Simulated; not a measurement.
## Run report: SnO, single-point calculation (part 1 of 2)

The run: single-point calculation of SnO (slab, 8 atoms in the cell). Method and program: DFT, PBE, dispersion d3bj, plane waves, PAW, PAW set soft_1, spin-polarised.

The structure derives from a Materials Project entry. Some settings of this run were made unusual or wrong on purpose.

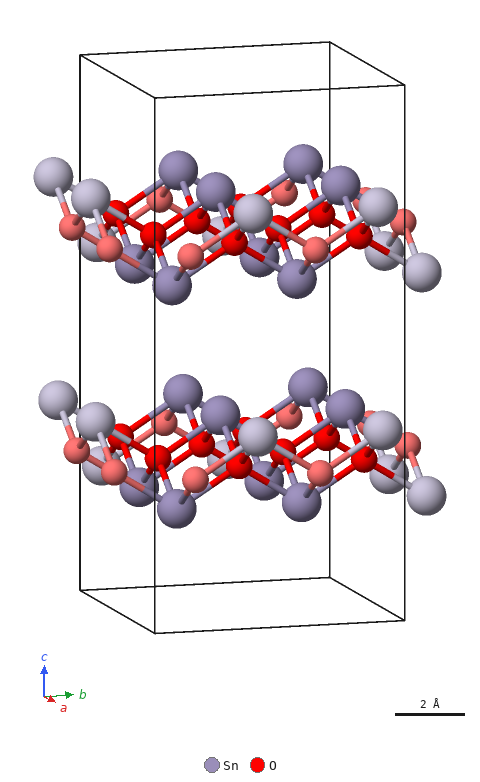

Fig. 1: The input geometry (ball-and-stick view of the 2 × 2 repeat of the cell, with the vacuum cut short, seen slightly off an axis; neighbours outside the cell are drawn fainter). Near neighbours in the crystal (not all of them lie inside the picture): Sn has 4 O at 2.25 Å; O has 4 Sn at 2.25 Å.

### Input
```yaml
crystal:
  lattice:
    - [3.8201635894, 0.0, 0.0]
    - [0.0, 3.8201635894, 0.0]
    - [0.0, 0.0, 22.2260803631]
  atoms:
    - { symbol: Sn, position: [0.75, 0.25, 0.2024648488] }
    - { symbol: O, position: [0.25, 0.25, 0.2556240236] }
    - { symbol: O, position: [0.75, 0.75, 0.2556240236] }
    - { symbol: Sn, position: [0.25, 0.75, 0.3087831984] }
    - { symbol: Sn, position: [0.625, 1.25, 0.4977503906] }
    - { symbol: O, position: [0.125, 1.25, 0.5509095654] }
    - { symbol: O, position: [0.625, 1.75, 0.5509095654] }
    - { symbol: Sn, position: [0.125, 1.75, 0.6040687401] }
basis:
  ecutwfc: 420
kpoints:
  mp_grid: { grid: [7, 7, 1] }
hamiltonian:
  xc: pbe
  pseudopotentials: { kind: paw, paw: { folder: soft_1 } }
  dispersion: d3bj
scf:
  occupations: { method: gaussian, width: 0.05 }
  max_iter: 50
output:
  forces: true
  eigenvalues: true
efield:
  axis: 3
  dipole_correction: true
  ramp_width: 0.04
magnetization:
  spin_polarized: true
  initial_magnetization: 40
```

Machine: 2 threads of AMD EPYC (Zen 3), 32 GiB of memory available, shared host.

Run as:
```bash
dft run input.yaml --threads 2 --pin off --max-ram 6144MiB --backend cpu --events-out ev --progress --plain --runs-dir out
```

### What the program printed
```
Engine: dft, x86_64-unknown-linux-gnu
Pseudopotentials: kind: paw
Pseudopotential: Sn, paw, valence charge 14, recommended cutoff 420 eV (normal), [file]
Pseudopotential: O, paw, valence charge 6, recommended cutoff 420 eV (normal), [file]
Functional definition: PBE
  parameter kappa = 0.804
  parameter beta = 0.06672455060314922
  exchange = pbe_x(kappa = kappa, mu = beta*pi^2/3)
  correlation = pbe_c(beta = beta)
Crystal: 8 atoms, lattice volume = 324.360 Å³
Basis set: ecut = 420 eV, 6355 PW (Γ), exchange–correlation on 54×54×300 points (8 copies of the dense FFT grid, shifted against one another)
Bands: 72, of which v1, the nominal top of the filled ones, is band 40 counted from 1 (39 counted from 0)
Symmetry: 2 space group operations
k-points: 16 of 49 (time reversal used)
Non-local potential: Sn, projectors of the file, l = 0: 2, l = 1: 2, l = 2: 2, l = 3: 1
Non-local potential: O, projectors of the file, l = 0: 2, l = 1: 2, l = 2: 1
PAW form: soft (Blöchl's): semilocal exchange-correlation on the pseudo side does not see the compensation charge
PAW one-centre angular grid: Sn, 590 points (default); XC on 64 Gauss nodes
PAW one-centre angular grid: O, 110 points (default); XC on 64 Gauss nodes
Initial density: superposition of atomic densities (neutral atoms: chi_scale 0, normalization atom)
Starting moments: Σ|m| = 40 μB on 8 of 8 sites
Initial wavefunctions: pseudopotential atomic-orbital guess
Functional: x = pbe(κ = 0.804, μ = 0.2195149727645171), c = pbe(β = 0.06672455060314922)
SCF iter   1: F=—  HF=-26117.144173 eV  |F-HF|=—  |Δ(HF+E_count)|=         —  Δρ=1.52e-1 (↑1.52e-1 ↓1.24e-1)  dr2=2.57e2  dr2_m=4.74e1  M=40.000 μB ∫|m|=40.000 μB  β_m=1.00  ethr=3.10e-3  p=-0.000 e·Å  D=-1.69e-8 V/Å  ΔV_dip=0.00 eV  dr2_dipole=4.99e-8  V_vac-E_F(+/−)=-3.51/-3.51 eV  ⟨swp⟩=13.0  Hψ=13234  notcnv=0  defer=5
efield: sawtooth ramp at fractional position 0.8833 (placed from the atoms, in the widest stretch of the axis that holds none; the zero of the levels goes with the place), width 0.0400; the density the first Hamiltonian is built on has a dipole p = -0.000 e·Å; the dipole correction subtracts the counter field D = -1.69e-8 V/Å, which shifts the + side's vacuum level by +0.00 eV against the − side's; the planar-averaged density in the ramp window peaks in size at 2.3e-6 e/Å³
preconditioner: auto → LDOS  [metal: Δε(μ)=0.009 eV  Ē_g=7.000 eV  σ=0.050 eV  W_gap=0.10  n_scr=50 (ndim 8)  ℏωp=9.9 eV  f_vac=0.447  D(μ)=5.64/eV (n_scr^D=32)]
spin=Collinear: LDOS preconditioning applied to the charge; magnetization (m = ρ↑ − ρ↓) channel mixes plain (no charge-response kernel on spin).
SCF iter   2: F=—  HF=-26338.814344 eV  |F-HF|=—  |Δ(HF+E_count)|=         —  Δρ=2.16e-1 (↑9.48e-2 ↓2.16e-1)  dr2=9.04e1  dr2_m=6.64e1  M=0.003 μB ∫|m|=2.661 μB  β_m=0.30  ethr=3.10e-3  p=-0.000 e·Å  D=-1.19e-4 V/Å  ΔV_dip=0.00 eV  dr2_dipole=1.11e-6  V_vac-E_F(+/−)=6.69/6.67 eV  ⟨swp⟩=4.4  Hψ=6250  notcnv=0  defer=216
Mixer restart at iter 2: flushing history
preconditioner: auto → Resta (q_TF=auto, 2.161 Å⁻¹)  ε∞=1.6  [insulator: Δε(μ)=0.125 eV  Ē_g=23.531 eV  σ=0.050 eV  W_gap=0.91  n_scr=50 (ndim 8)  ℏωp=18.0 eV  f_vac=0.432  D(μ)=0.20/eV (n_scr^D=2)  ε∞_Penn≈1.6  vacuum switching on, ρ_ref=4.0e-2 e/Å³]
spin=Collinear: Resta preconditioning applied to the charge; magnetization (m = ρ↑ − ρ↓) channel mixes plain (no charge-response kernel on spin).
SCF iter   3: F=—  HF=-26344.152228 eV  |F-HF|=—  |Δ(HF+E_count)|=    5.34e0  Δρ=1.11e-1 (↑1.03e-1 ↓1.11e-1)  dr2=4.38e0  dr2_m=3.33e1  M=0.003 μB ∫|m|=2.440 μB  β_m=0.30  ethr=3.10e-3  p=-0.001 e·Å  D=-3.71e-4 V/Å  ΔV_dip=0.01 eV  dr2_dipole=8.95e-7  V_vac-E_F(+/−)=3.75/3.73 eV  ⟨swp⟩=4.1  Hψ=6154  notcnv=0  defer=304  κ⁻¹=1.0e0(r=1)
SCF iter   4: F=—  HF=-26355.760809 eV  |F-HF|=—  |Δ(HF+E_count)|=    1.16e1  Δρ=8.21e-2 (↑8.21e-2 ↓7.51e-2)  dr2=1.27e0  dr2_m=1.79e1  M=0.000 μB ∫|m|=1.896 μB  β_m=0.30  ethr=3.10e-3  p=-0.000 e·Å  D=-1.37e-4 V/Å  ΔV_dip=0.00 eV  dr2_dipole=1.21e-8  V_vac-E_F(+/−)=3.54/3.53 eV  ⟨swp⟩=2.0  Hψ=3509  notcnv=0  defer=304  κ⁻¹=6.6e-3(r=2)
SCF iter   5: F=—  HF=-26361.845001 eV  |F-HF|=—  |Δ(HF+E_count)|=    6.08e0  Δρ=5.62e-2 (↑5.62e-2 ↓5.61e-2)  dr2=1.30e-1  dr2_m=9.34e0  M=0.000 μB ∫|m|=1.499 μB  β_m=0.30  ethr=1.59e-3  p=-0.000 e·Å  D=-6.23e-5 V/Å  ΔV_dip=0.00 eV  dr2_dipole=1.71e-10  V_vac-E_F(+/−)=3.82/3.82 eV  ⟨swp⟩=3.2  Hψ=4496  notcnv=0  defer=304  κ⁻¹=4.6e-4(r=3)
SCF iter   6: F=—  HF=-26364.937174 eV  |F-HF|=—  |Δ(HF+E_count)|=    3.09e0  Δρ=4.20e-2 (↑4.20e-2 ↓4.02e-2)  dr2=1.90e-2  dr2_m=5.02e0  M=0.000 μB ∫|m|=1.194 μB  β_m=0.30  ethr=1.63e-4  p=-0.000 e·Å  D=-3.18e-5 V/Å  ΔV_dip=0.00 eV  dr2_dipole=1.47e-9  V_vac-E_F(+/−)=3.70/3.70 eV  ⟨swp⟩=3.3  Hψ=3748  notcnv=0  defer=301  κ⁻¹=2.6e-4(r=4)
SCF iter   7: F=—  HF=-26366.480822 eV  |F-HF|=—  |Δ(HF+E_count)|=    1.54e0  Δρ=3.07e-2 (↑3.02e-2 ↓3.07e-2)  dr2=1.74e-3  dr2_m=2.75e0  M=0.000 μB ∫|m|=0.945 μB  β_m=0.30  ethr=2.37e-5  p=-0.000 e·Å  D=-1.66e-5 V/Å  ΔV_dip=0.00 eV  dr2_dipole=1.42e-9  V_vac-E_F(+/−)=3.77/3.77 eV  ⟨swp⟩=3.4  Hψ=4718  notcnv=0  defer=304
Mixer restart at iter 7: flushing history
spin-set hold released at iteration 7 (site moments contracting): the magnetisation degrees of freedom join the quasi-Newton model from the next iteration; the mixer history was flushed
SCF iter   8: F=—  HF=-26367.272123 eV  |F-HF|=—  |Δ(HF+E_count)|=   7.91e-1  Δρ=2.28e-2 (↑2.25e-2 ↓2.28e-2)  dr2=8.57e-4  dr2_m=1.53e0  M=0.000 μB ∫|m|=0.749 μB  β_m=0.65  ethr=2.18e-6  p=-0.000 e·Å  D=-7.19e-6 V/Å  ΔV_dip=0.00 eV  dr2_dipole=2.92e-11  V_vac-E_F(+/−)=3.79/3.79 eV  ⟨swp⟩=3.0  Hψ=4544  notcnv=0  defer=304
density mixer auto → msr1: gapped (density of states about μ 0.02 of a free-electron gas's, 50 screened modes)
SCF iter   9: F=—  HF=-26368.136242 eV  |F-HF|=—  |Δ(HF+E_count)|=   8.64e-1  Δρ=1.73e-3 (↑1.73e-3 ↓1.24e-3)  dr2=1.63e-3  dr2_m=6.52e-3  M=0.000 μB ∫|m|=0.119 μB  β_m=0.82  ethr=1.07e-6  p=-0.000 e·Å  D=-2.07e-5 V/Å  ΔV_dip=0.00 eV  dr2_dipole=1.10e-8  V_vac-E_F(+/−)=3.84/3.84 eV  ⟨swp⟩=4.5  Hψ=6623  notcnv=0  defer=303
SCF iter  10: F=—  HF=-26368.145495 eV  |F-HF|=—  |Δ(HF+E_count)|=   9.25e-3  Δρ=1.15e-3 (↑3.02e-4 ↓1.15e-3)  dr2=9.86e-3  dr2_m=7.02e-4  M=0.000 μB ∫|m|=0.038 μB  β_m=0.73  ethr=1.07e-6  p=0.000 e·Å  D=5.60e-5 V/Å  ΔV_dip=-0.00 eV  dr2_dipole=7.03e-8  V_vac-E_F(+/−)=3.94/3.94 eV  ⟨swp⟩=2.7  Hψ=4629  notcnv=0  defer=309
SCF iter  11: F=—  HF=-26368.144371 eV  |F-HF|=—  |Δ(HF+E_count)|=   1.12e-3  Δρ=6.39e-4 (↑6.39e-4 ↓1.77e-4)  dr2=2.53e-3  dr2_m=2.55e-4  M=0.000 μB ∫|m|=0.025 μB  β_m=0.64  ethr=1.07e-6  p=-0.000 e·Å  D=-2.79e-5 V/Å  ΔV_dip=0.00 eV  dr2_dipole=1.74e-8  V_vac-E_F(+/−)=3.82/3.82 eV  ⟨swp⟩=3.1  Hψ=4591  notcnv=0  defer=309
SCF iter  12: F=—  HF=-26368.144229 eV  |F-HF|=—  |Δ(HF+E_count)|=   1.42e-4  Δρ=1.89e-4 (↑1.89e-4 ↓6.58e-5)  dr2=3.28e-4  dr2_m=3.52e-5  M=0.000 μB ∫|m|=0.009 μB  β_m=0.53  ethr=1.07e-6  p=-0.000 e·Å  D=-9.95e-6 V/Å  ΔV_dip=0.00 eV  dr2_dipole=2.26e-9  V_vac-E_F(+/−)=3.84/3.84 eV  ⟨swp⟩=1.6  Hψ=2340  notcnv=0  defer=309
SCF iter  13: F=—  HF=-26368.144208 eV  |F-HF|=—  |Δ(HF+E_count)|=   2.12e-5  Δρ=4.35e-5 (↑4.35e-5 ↓1.82e-5)  dr2=8.42e-6  dr2_m=2.23e-6  M=0.000 μB ∫|m|=0.003 μB  β_m=0.64  ethr=4.10e-7  p=-0.000 e·Å  D=-1.46e-6 V/Å  ΔV_dip=0.00 eV  dr2_dipole=5.10e-11  V_vac-E_F(+/−)=3.86/3.86 eV  ⟨swp⟩=1.6  Hψ=2190  notcnv=0  defer=309
SCF iter  14: F=—  HF=-26368.144006 eV  |F-HF|=—  |Δ(HF+E_count)|=   2.02e-4  Δρ=6.11e-6 (↑6.11e-6 ↓5.35e-6)  dr2=8.93e-8  dr2_m=9.19e-8  M=0.000 μB ∫|m|=0.001 μB  β_m=0.69  ethr=1.25e-10  p=-0.000 e·Å  D=-4.02e-7 V/Å  ΔV_dip=0.00 eV  dr2_dipole=3.03e-12  V_vac-E_F(+/−)=3.86/3.86 eV  ⟨swp⟩=15.5  Hψ=15307  notcnv=0
iter 15 did not close the SCF: its close was put off for a magnetic moment that had not settled (scf_convergence_deferred on its scf_iter line)
SCF iter  15: F=-26368.144006 eV  HF=-26368.144006 eV  |F-HF|=9.45e-9  |Δ(HF+E_count)|=   2.45e-7  Δρ=1.47e-6 (↑1.47e-6 ↓1.46e-6)  dr2=1.66e-8  dr2_m=2.22e-9  M=0.000 μB ∫|m|=0.000 μB  β_m=0.64  ethr=1.12e-10  p=0.000 e·Å  D=3.29e-7 V/Å  ΔV_dip=-0.00 eV  dr2_dipole=2.14e-12  V_vac-E_F(+/−)=3.86/3.86 eV  ⟨swp⟩=3.8  Hψ=8015  notcnv=0
iter 16 did not close the SCF: its close was put off for a magnetic moment that had not settled (scf_convergence_deferred on its scf_iter line)
SCF iter  16: F=-26368.144006 eV  HF=-26368.144006 eV  |F-HF|=1.21e-8  |Δ(HF+E_count)|=   5.23e-9  Δρ=1.16e-6 (↑1.16e-6 ↓1.13e-6)  dr2=1.41e-8  dr2_m=3.26e-10  M=0.000 μB ∫|m|=0.000 μB  β_m=0.49  ethr=2.08e-11  p=-0.000 e·Å  D=-2.34e-7 V/Å  ΔV_dip=0.00 eV  dr2_dipole=8.82e-13  V_vac-E_F(+/−)=3.86/3.86 eV  ⟨swp⟩=2.9  Hψ=6158  notcnv=0
iter 17 did not close the SCF: its close was put off for a magnetic moment that had not settled (scf_convergence_deferred on its scf_iter line)
SCF iter  17: F=-26368.144006 eV  HF=-26368.144006 eV  |F-HF|=9.82e-10  |Δ(HF+E_count)|=   1.99e-9  Δρ=4.12e-7 (↑4.12e-7 ↓3.91e-7)  dr2=1.40e-9  dr2_m=1.22e-10  M=0.000 μB ∫|m|=0.000 μB  β_m=0.69  ethr=1.76e-11  p=-0.000 e·Å  D=-1.49e-7 V/Å  ΔV_dip=0.00 eV  dr2_dipole=3.89e-13  V_vac-E_F(+/−)=3.86/3.86 eV  ⟨swp⟩=2.2  Hψ=4930  notcnv=0
SCF iter  18: F=-26368.144006 eV  HF=-26368.144006 eV  |F-HF|=4.37e-11  |Δ(HF+E_count)|=  5.09e-11  Δρ=1.05e-7 (↑1.05e-7 ↓1.05e-7)  dr2=8.79e-11  dr2_m=1.14e-11  M=0.000 μB ∫|m|=0.000 μB  ethr=1.75e-12  p=0.000 e·Å  D=1.58e-7 V/Å  ΔV_dip=-0.00 eV  dr2_dipole=6.18e-13  V_vac-E_F(+/−)=3.86/3.86 eV  ⟨swp⟩=1.6  Hψ=5161  notcnv=0
SCF 1 converged in 18 iterations: F = -26368.144006 eV  dr2 = 8.79e-11
  greatest PAW one-centre occupation: 0.993 electrons in one spin orbital (limit 2), on the Sn atom at site 3 (counted from 0), in its partial waves of l = 2
```
